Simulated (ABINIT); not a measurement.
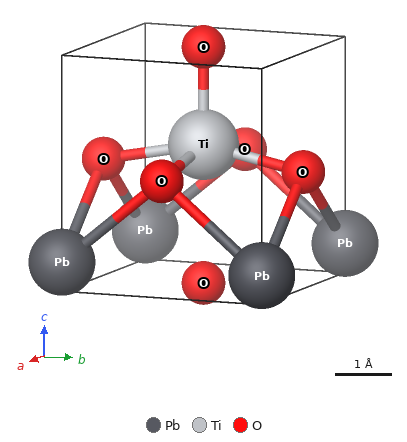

**Figure 1.** The structure as given in the input (ball-and-stick view of the cell of the calculation, seen slightly off an axis).

TiPbO3: berry calculation

The run: berry calculation of TiPbO3 (P4mm, 5 atoms in the cell). Method and program: Kohn-Sham DFT of a periodic cell, PBEsol, PseudoDojo NC SR PBEsol v0.4.1 standard, no spin polarisation (ABINIT 10.8.3).

The structure derives from a Materials Project entry.

**Input file**
```
# Pseudopotentials
pp_dirpath "./"
pseudos "Pb.upf, Ti.upf, O.upf"

# Structure
acell 3*1.0 Angstrom
rprim
     3.8795519000     0.0000000000     0.0000000000
     0.0000000000     3.8795519000     0.0000000000
     0.0000000000     0.0000000000     4.2858876200
ntypat 3
znucl 82 22 8
natom 5
typat 1 2 3 3 3
xred
            0.0            0.0   0.1235879500
            1/2            1/2   0.5825144400
            1/2            1/2   0.9957823200
            1/2            0.0   0.4941576500
            0.0            1/2   0.4941576500

# Plane-wave basis
ecut 38.0

# k points
kptopt 3
ngkpt 5 5 4
nshiftk 1
shiftk 0.0 0.0 0.0
istwfk *1

# Exchange and correlation
ixc -116133

# Bands and occupations
nband 22
occopt 1

# SCF cycle
nstep 80
diemac 6.0
tolvrs 1.0e-13

# Output
iomode 3
prteig 0
prtebands 0
prtwf 0
prtden 0

# Berry phase
berryopt -1
rfdir 1 1 1
```

Run as:
```bash
abinit run.abi > log 2>&1
```

**What the program printed**
```
.Version 10.8.3 of ABINIT
 Symmetries : space group P4 m m (# 99); Bravais tP (primitive tetrag.)
================================================================================
 Values of the parameters that define the memory need of the present run
     intxc =       0    ionmov =       0      iscf =       7    lmnmax =       6
     lnmax =       6     mgfft =      48  mpssoang =       3    mqgrid =    3001
     natom =       5  nloc_mem =       1    nspden =       1   nspinor =       1
    nsppol =       1      nsym =       8    n1xccc =    2501    ntypat =       3
    occopt =       1   xclevel =       2
       mpw =        4894          nfft =       97200          nkpt =         100
================================================================================
================================================================================

--------------------------------------------------------------------------------
------------- Echo of variables that govern the present computation ------------
--------------------------------------------------------------------------------
 -outvars: echo values of preprocessed input variables --------
            acell      1.8897261259E+00  1.8897261259E+00  1.8897261259E+00 Bohr
              amu      2.07200000E+02  4.78800000E+01  1.59994000E+01
         berryopt          -1
           diemac      6.00000000E+00
             ecut      3.80000000E+01 Hartree
                       outvar_i_n : Printing only first  50 k-points.
              ixc     -116133
                       outvar_i_n : Printing only first  50 k-points.
           kptopt           3
         kptrlatt        5    0    0      0    5    0      0    0    4
          kptrlen      3.23966152E+01
            natom           5
            nband          22
            ngfft          45      45      48
             nkpt         100
            nstep          80
             nsym           8
           ntypat           3
           prtden           0
        prtebands           0
           prteig           0
            prtwf           0
            rprim      3.8795519000E+00  0.0000000000E+00  0.0000000000E+00
                       0.0000000000E+00  3.8795519000E+00  0.0000000000E+00
                       0.0000000000E+00  0.0000000000E+00  4.2858876200E+00
          spgroup          99
           tolvrs      1.00000000E-13
            typat      1  2  3  3  3
                       outvars : Printing only first  50 k-points.
           xangst      0.0000000000E+00  0.0000000000E+00  5.2968406489E-01
                       1.9397759500E+00  1.9397759500E+00  2.4965914269E+00
                       1.9397759500E+00  1.9397759500E+00  4.2678111175E+00
                       1.9397759500E+00  0.0000000000E+00  2.1179041545E+00
                       0.0000000000E+00  1.9397759500E+00  2.1179041545E+00
            xcart      0.0000000000E+00  0.0000000000E+00  1.0009578159E+00
                       3.6656452911E+00  3.6656452911E+00  4.7178740451E+00
                       3.6656452911E+00  3.6656452911E+00  8.0649941692E+00
                       3.6656452911E+00  0.0000000000E+00  4.0022588129E+00
                       0.0000000000E+00  3.6656452911E+00  4.0022588129E+00
             xred      0.0000000000E+00  0.0000000000E+00  1.2358795000E-01
                       5.0000000000E-01  5.0000000000E-01  5.8251444000E-01
                       5.0000000000E-01  5.0000000000E-01  9.9578232000E-01
                       5.0000000000E-01  0.0000000000E+00  4.9415765000E-01
                       0.0000000000E+00  5.0000000000E-01  4.9415765000E-01
            znucl       82.00000   22.00000    8.00000

================================================================================

 chkinp: Checking input parameters for consistency.

================================================================================
== DATASET  1 ==================================================================

--- !DatasetInfo
iteration_state: {dtset: 1, }
dimensions: {natom: 5, nkpt: 100, mband: 22, nsppol: 1, nspinor: 1, nspden: 1, mpw: 4894, }
cutoff_energies: {ecut:  38.0, pawecutdg:  -1.0, }
electrons: {nelect:   4.40000000E+01, charge:   0.00000000E+00, occopt:   1.00000000E+00, tsmear:   1.00000000E-02, }
meta: {optdriver: 0, ionmov: 0, optcell: 0, iscf: 7, paral_kgb: 0, }
...

 Real(R)+Recip(G) space primitive vectors, cartesian coordinates (Bohr,Bohr^-1):
 R(1)=  7.3312906  0.0000000  0.0000000  G(1)=  0.1364016  0.0000000  0.0000000
 R(2)=  0.0000000  7.3312906  0.0000000  G(2)=  0.0000000  0.1364016  0.0000000
 R(3)=  0.0000000  0.0000000  8.0991538  G(3)=  0.0000000  0.0000000  0.1234697
 Unit cell volume ucvol=  4.3531187E+02 bohr^3
 Angles (23,13,12)=  9.00000000E+01  9.00000000E+01  9.00000000E+01 degrees

 getcut: wavevector=  0.0000  0.0000  0.0000  ngfft=  45  45  48
         ecut(hartree)=     38.000   => boxcut(ratio)=   2.13572

--- Pseudopotential description ------------------------------------------------
- pspini: atom type   1  psp file is ./Pb.upf
  82.00000  14.00000  180301                  znucl, zion, pspdat
12 -116133 2 -1 1678                          pspcod,pspxc,lmax,lloc,mmax
     nproj     2     2     2

- pspini: atom type   2  psp file is ./Ti.upf
  22.00000  12.00000  180301                  znucl, zion, pspdat
12 -116133 2 -1 1586                          pspcod,pspxc,lmax,lloc,mmax
     nproj     2     2     2

- pspini: atom type   3  psp file is ./O.upf
   8.00000   6.00000  180301                  znucl, zion, pspdat
12 -116133 2 -1 936                           pspcod,pspxc,lmax,lloc,mmax
     nproj     2     2     1

   3.42246316E+03                                ecore*ucvol(ha*bohr**3)
--------------------------------------------------------------------------------

  initberry: for direction 1, nkstr =   5, nstr =     20
  initberry: for direction 2, nkstr =   5, nstr =     20
  initberry: for direction 3, nkstr =   4, nstr =     25

================================================================================

--- !BeginCycle
iteration_state: {dtset: 1, }
solver: {iscf: 7, nstep: 80, nline: 4, wfoptalg: 0, }
tolerances: {tolvrs: 1.00E-13, }
...

     iter   Etot(hartree)      deltaE(h)  residm     vres2
 ETOT  1  -178.20435166165    -1.782E+02 2.702E-01 8.831E+02
 ETOT  2  -178.15451441534     4.984E-02 8.676E-02 4.908E+03
 ETOT  3  -179.18380950133    -1.029E+00 8.271E-02 4.176E+01
 ETOT  4  -179.20923256019    -2.542E-02 1.090E-02 2.270E+01
 ETOT  5  -179.21075820458    -1.526E-03 2.554E-03 3.769E+01
 ETOT  6  -179.21439275307    -3.635E-03 9.644E-04 1.335E+01
 ETOT  7  -179.21692632180    -2.534E-03 2.279E-04 1.176E+00
 ETOT  8  -179.21720109099    -2.748E-04 1.146E-04 5.971E-01
 ETOT  9  -179.21725832596    -5.723E-05 2.789E-05 1.538E-01
 ETOT 10  -179.21730192631    -4.360E-05 1.401E-05 9.629E-03
 ETOT 11  -179.21730619398    -4.268E-06 3.236E-06 3.496E-03
 ETOT 12  -179.21730734037    -1.146E-06 1.686E-06 2.393E-03
 ETOT 13  -179.21730785331    -5.129E-07 4.352E-07 1.037E-03
 ETOT 14  -179.21730808275    -2.294E-07 2.300E-07 1.235E-04
 ETOT 15  -179.21730813694    -5.419E-08 5.840E-08 2.490E-05
 ETOT 16  -179.21730815200    -1.506E-08 2.995E-08 4.182E-05
 ETOT 17  -179.21730816236    -1.036E-08 1.509E-08 6.294E-06
 ETOT 18  -179.21730816568    -3.322E-09 6.279E-09 7.239E-07
 ETOT 19  -179.21730816647    -7.899E-10 3.661E-09 3.504E-07
 ETOT 20  -179.21730816685    -3.793E-10 1.584E-09 1.041E-07
 ETOT 21  -179.21730816698    -1.294E-10 9.346E-10 5.396E-08
 ETOT 22  -179.21730816703    -4.638E-11 3.859E-10 4.999E-08
 ETOT 23  -179.21730816706    -3.058E-11 2.315E-10 8.644E-09
 ETOT 24  -179.21730816707    -1.248E-11 9.617E-11 6.138E-10
 ETOT 25  -179.21730816707    -4.832E-13 5.720E-11 2.960E-10
 ETOT 26  -179.21730816707    -3.126E-12 2.405E-11 8.895E-11
 ETOT 27  -179.21730816708    -5.372E-12 1.426E-11 1.572E-10
 ETOT 28  -179.21730816708     1.364E-12 5.991E-12 4.850E-11
 ETOT 29  -179.21730816708    -5.315E-12 3.572E-12 3.200E-11
 ETOT 30  -179.21730816707     1.017E-11 1.492E-12 1.404E-11
 ETOT 31  -179.21730816708    -7.589E-12 8.903E-13 1.565E-11
 ETOT 32  -179.21730816708    -3.610E-12 3.705E-13 6.102E-12
 ETOT 33  -179.21730816707     7.532E-12 2.225E-13 8.791E-12
 ETOT 34  -179.21730816708    -2.558E-13 9.192E-14 2.303E-12
 ETOT 35  -179.21730816708    -1.165E-12 5.658E-14 5.522E-13
 ETOT 36  -179.21730816708    -3.979E-13 2.262E-14 2.081E-13
 ETOT 37  -179.21730816708    -1.705E-13 1.406E-14 1.977E-13
 ETOT 38  -179.21730816708    -1.791E-12 5.584E-15 7.400E-14

 At SCF step   38       vres2   =  7.40E-14 < tolvrs=  1.00E-13 =>converged.

 Computing the polarization (Berry phase) for reciprocal vector:
  0.20000  0.00000  0.00000 (in reduced coordinates)
  0.02728  0.00000  0.00000 (in cartesian coordinates - atomic units)
 Number of strings:    20
 Number of k points in string:    5

 Summary of the results
 Electronic Berry phase    -5.270783819E-10
            Ionic phase     0.000000000E+00
            Total phase    -5.270783819E-10
    Remapping in [-1,1]    -5.270783819E-10

           Polarization    -8.876773201E-12 (a.u. of charge)/bohr^2
           Polarization    -5.078825042E-10 C/m^2

 Computing the polarization (Berry phase) for reciprocal vector:
  0.00000  0.20000  0.00000 (in reduced coordinates)
  0.00000  0.02728  0.00000 (in cartesian coordinates - atomic units)
 Number of strings:    20
 Number of k points in string:    5

 Summary of the results
 Electronic Berry phase     5.665551906E-11
            Ionic phase     0.000000000E+00
            Total phase     5.665551906E-11
    Remapping in [-1,1]     5.665551906E-11

           Polarization     9.541620575E-13 (a.u. of charge)/bohr^2
           Polarization     5.459215914E-11 C/m^2

 Computing the polarization (Berry phase) for reciprocal vector:
  0.00000  0.00000  0.25000 (in reduced coordinates)
  0.00000  0.00000  0.03087 (in cartesian coordinates - atomic units)
 Number of strings:    25
 Number of k points in string:    4

 Summary of the results
 Electronic Berry phase     3.015679799E-01
            Ionic phase     6.249903000E-01
            Total phase     9.265582799E-01
    Remapping in [-1,1]     9.265582799E-01

           Polarization     1.723899225E-02 (a.u. of charge)/bohr^2
           Polarization     9.863249128E-01 C/m^2

 Polarization in cartesian coordinates (a.u.):
 (the sum of the electronic and ionic Berry phase has been folded into [-1, 1])
     Electronic berry phase:       -0.887677320E-11   0.954162057E-12   0.561079446E-02
     Ionic:                         0.000000000E+00   0.000000000E+00   0.116281978E-01
     Total:                        -0.887677320E-11   0.954162057E-12   0.172389922E-01

 Polarization in cartesian coordinates (C/m^2):
 (the sum of the electronic and ionic Berry phase has been folded into [-1, 1])
     Electronic berry phase:       -0.507882504E-09   0.545921591E-10   0.321020294E+00
     Ionic:                         0.000000000E+00   0.000000000E+00   0.665304619E+00
     Total:                        -0.507882504E-09   0.545921591E-10   0.986324913E+00

 Cartesian components of stress tensor (hartree/bohr^3)
  sigma(1 1)=  1.02343977E-04  sigma(3 2)=  0.00000000E+00
  sigma(2 2)=  1.02343977E-04  sigma(3 1)=  0.00000000E+00
  sigma(3 3)=  1.00288913E-04  sigma(2 1)=  0.00000000E+00

--- !ResultsGS
iteration_state: {dtset: 1, }
comment   : Summary of ground state results
lattice_vectors:
- [  7.3312906,   0.0000000,   0.0000000, ]
- [  0.0000000,   7.3312906,   0.0000000, ]
- [  0.0000000,   0.0000000,   8.0991538, ]
lattice_lengths: [   7.33129,    7.33129,    8.09915, ]
lattice_angles: [ 90.000,  90.000,  90.000, ] # degrees, (23, 13, 12)
lattice_volume:   4.3531187E+02
convergence: {deltae: -1.791E-12, res2:  7.400E-14, residm:  5.584E-15, diffor: null, }
etotal    :  -1.79217308E+02
entropy   :   0.00000000E+00
fermie    :   1.84092551E-01
cartesian_stress_tensor: # hartree/bohr^3
- [  1.02343977E-04,   0.00000000E+00,   0.00000000E+00, ]
- [  0.00000000E+00,   1.02343977E-04,   0.00000000E+00, ]
- [  0.00000000E+00,   0.00000000E+00,   1.00288913E-04, ]
pressure_GPa:  -2.9909E+00
xred      :
- [  0.0000E+00,   0.0000E+00,   1.2359E-01, Pb]
- [  5.0000E-01,   5.0000E-01,   5.8251E-01, Ti]
- [  5.0000E-01,   5.0000E-01,   9.9578E-01,  O]
- [  5.0000E-01,   0.0000E+00,   4.9416E-01,  O]
- [  0.0000E+00,   5.0000E-01,   4.9416E-01,  O]
cartesian_forces: # hartree/bohr
- [ -0.00000000E+00,  -0.00000000E+00,   4.66897761E-04, ]
- [ -0.00000000E+00,  -0.00000000E+00,   3.45068973E-03, ]
- [ -0.00000000E+00,  -0.00000000E+00,  -5.52206589E-03, ]
- [ -0.00000000E+00,  -0.00000000E+00,   8.02239199E-04, ]
- [ -0.00000000E+00,  -0.00000000E+00,   8.02239199E-04, ]
force_length_stats: {min:   4.66897761E-04, max:   5.52206589E-03, mean:   2.20882636E-03, }
...

 Integrated electronic density in atomic spheres:
 ------------------------------------------------
 Atom  Sphere_radius  Integrated_density
    1        2.00000         10.05359244
    2        2.00000          9.48728737
    3        2.00000          6.16842348
    4        2.00000          6.20031041
    5        2.00000          6.20031041
================================================================================

 ----iterations are completed or convergence reached----

 Mean square residual over all n,k,spin=   26.927E-19; max=  55.841E-16
 reduced coordinates (array xred) for    5 atoms
       0.000000000000      0.000000000000      0.123587950000
       0.500000000000      0.500000000000      0.582514440000
       0.500000000000      0.500000000000      0.995782320000
       0.500000000000      0.000000000000      0.494157650000
       0.000000000000      0.500000000000      0.494157650000
 rms dE/dt=  1.3857E-02; max dE/dt=  4.4634E-02; dE/dt below (all hartree)
    1       0.000000000000      0.000000000000     -0.003871774828
    2       0.000000000000      0.000000000000     -0.028037964945
    3       0.000000000000      0.000000000000      0.044633762959
    4       0.000000000000      0.000000000000     -0.006587756705
    5       0.000000000000      0.000000000000     -0.006587756705

 cartesian coordinates (angstrom) at end:
    1      0.00000000000000     0.00000000000000     0.52968406488618
    2      1.93977595000000     1.93977595000000     2.49659142686723
    3      1.93977595000000     1.93977595000000     4.26781111750288
    4      1.93977595000000     0.00000000000000     2.11790415446329
    5      0.00000000000000     1.93977595000000     2.11790415446329

 cartesian forces (hartree/bohr) at end:
    1     -0.00000000000000    -0.00000000000000     0.00046689776144
    2     -0.00000000000000    -0.00000000000000     0.00345068973401
    3     -0.00000000000000    -0.00000000000000    -0.00552206589264
    4     -0.00000000000000    -0.00000000000000     0.00080223919859
    5     -0.00000000000000    -0.00000000000000     0.00080223919859
 frms,max,avg= 1.7108602E-03 5.5220659E-03   0.000E+00  0.000E+00  1.115E-05 h/b

 cartesian forces (eV/Angstrom) at end:
    1     -0.00000000000000    -0.00000000000000     0.02400884820952
    2     -0.00000000000000    -0.00000000000000     0.17744160046262
    3     -0.00000000000000    -0.00000000000000    -0.28395604513239
    4     -0.00000000000000    -0.00000000000000     0.04125279823013
    5     -0.00000000000000    -0.00000000000000     0.04125279823013
 frms,max,avg= 8.7975970E-02 2.8395605E-01   0.000E+00  0.000E+00  5.733E-04 e/A
 length scales=  1.889726125908  1.889726125908  1.889726125908 bohr
              =  1.000000000000  1.000000000000  1.000000000000 angstroms
 Fermi (or HOMO) energy (hartree) =   0.18409   Average Vxc (hartree)=  -0.42964
 Eigenvalues (hartree) for nkpt= 100  k points:
 kpt#   1, nband= 22, wtk=  0.01000, kpt=  0.0000  0.0000  0.0000 (reduced coord)
  -1.88222   -1.01863   -1.01360   -1.01360   -0.46655   -0.42886   -0.41876   -0.37221
  -0.37221   -0.37032   -0.36815   -0.36339   -0.03660    0.04927    0.04927    0.06798
   0.10507    0.10507    0.12132    0.12205    0.14453    0.14453
 prteigrs : prtvol=0 or 1, do not print more k-points.

--- !EnergyTerms
iteration_state     : {dtset: 1, }
comment             : Components of total free energy in Hartree
kinetic             :  9.05016003503351E+01
hartree             :  3.64061817260685E+01
xc                  : -4.08104207866258E+01
Ewald energy        : -1.30212722103016E+02
psp_core            :  7.86209465492552E+00
local_psp           : -1.21642681081770E+02
non_local_psp       : -2.13213609269960E+01
total_energy        : -1.79217308167079E+02
total_energy_eV     : -4.87675139449939E+03
band_energy         : -1.45918594723156E+01
...

 Cartesian components of stress tensor (hartree/bohr^3)
  sigma(1 1)=  1.02343977E-04  sigma(3 2)=  0.00000000E+00
  sigma(2 2)=  1.02343977E-04  sigma(3 1)=  0.00000000E+00
  sigma(3 3)=  1.00288913E-04  sigma(2 1)=  0.00000000E+00

-Cartesian components of stress tensor (GPa)         [Pressure= -2.9909E+00 GPa]
- sigma(1 1)=  3.01106375E+00  sigma(3 2)=  0.00000000E+00
- sigma(2 2)=  3.01106375E+00  sigma(3 1)=  0.00000000E+00
- sigma(3 3)=  2.95060169E+00  sigma(2 1)=  0.00000000E+00

== END DATASET(S) ==============================================================
================================================================================

 -outvars: echo values of variables after computation  --------
            acell      1.8897261259E+00  1.8897261259E+00  1.8897261259E+00 Bohr
           etotal     -1.7921730817E+02
            fcart     -0.0000000000E+00 -0.0000000000E+00  4.6689776144E-04
                      -0.0000000000E+00 -0.0000000000E+00  3.4506897340E-03
                      -0.0000000000E+00 -0.0000000000E+00 -5.5220658926E-03
                      -0.0000000000E+00 -0.0000000000E+00  8.0223919859E-04
                      -0.0000000000E+00 -0.0000000000E+00  8.0223919859E-04
            rprim      3.8795519000E+00  0.0000000000E+00  0.0000000000E+00
                       0.0000000000E+00  3.8795519000E+00  0.0000000000E+00
                       0.0000000000E+00  0.0000000000E+00  4.2858876200E+00
           strten      1.0234397683E-04  1.0234397683E-04  1.0028891317E-04
                       0.0000000000E+00  0.0000000000E+00  0.0000000000E+00
           xangst      0.0000000000E+00  0.0000000000E+00  5.2968406489E-01
                       1.9397759500E+00  1.9397759500E+00  2.4965914269E+00
                       1.9397759500E+00  1.9397759500E+00  4.2678111175E+00
                       1.9397759500E+00  0.0000000000E+00  2.1179041545E+00
                       0.0000000000E+00  1.9397759500E+00  2.1179041545E+00
             xred      0.0000000000E+00  0.0000000000E+00  1.2358795000E-01
                       5.0000000000E-01  5.0000000000E-01  5.8251444000E-01
                       5.0000000000E-01  5.0000000000E-01  9.9578232000E-01
                       5.0000000000E-01  0.0000000000E+00  4.9415765000E-01
                       0.0000000000E+00  5.0000000000E-01  4.9415765000E-01
 Calculation completed.
```

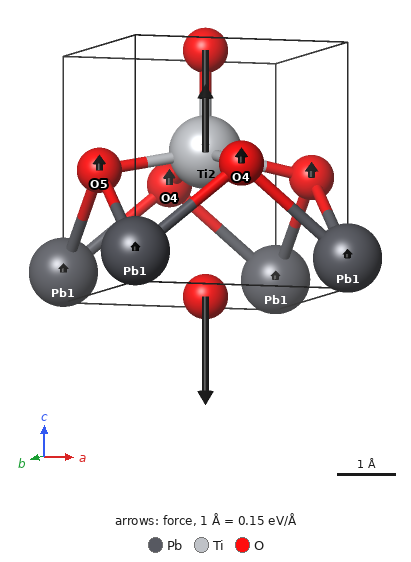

**Figure 2.** Forces on the atoms as black arrows (ball-and-stick view of the cell of the calculation, seen at an oblique angle; atoms are numbered from 1 in the order of the input). The largest act on O3 (0.28 eV/Å); Ti2 (0.18 eV/Å). The geometry is not a stationary point of this energy.

**Results in brief**

| quantity | value |
| --- | --- |
| outcome | converged |
| space group (tolerance 0.01 Å) | P4mm (99) |
| electrons treated | 44 |
| free energy | −4876.7514 eV |
| Fermi energy of the self-consistent step | 5.009 eV |
| pressure | −2.99 GPa |
| largest force (length of the vector) | 0.284 eV/Å |
| hardware | 1 thread of Arm Neoverse V1, 24 GiB of memory available, shared host |
| wall time | 23 min |
| peak memory | 0.26 GiB |

**Remarks**

Spin–orbit coupling is left out, which matters for Pb.
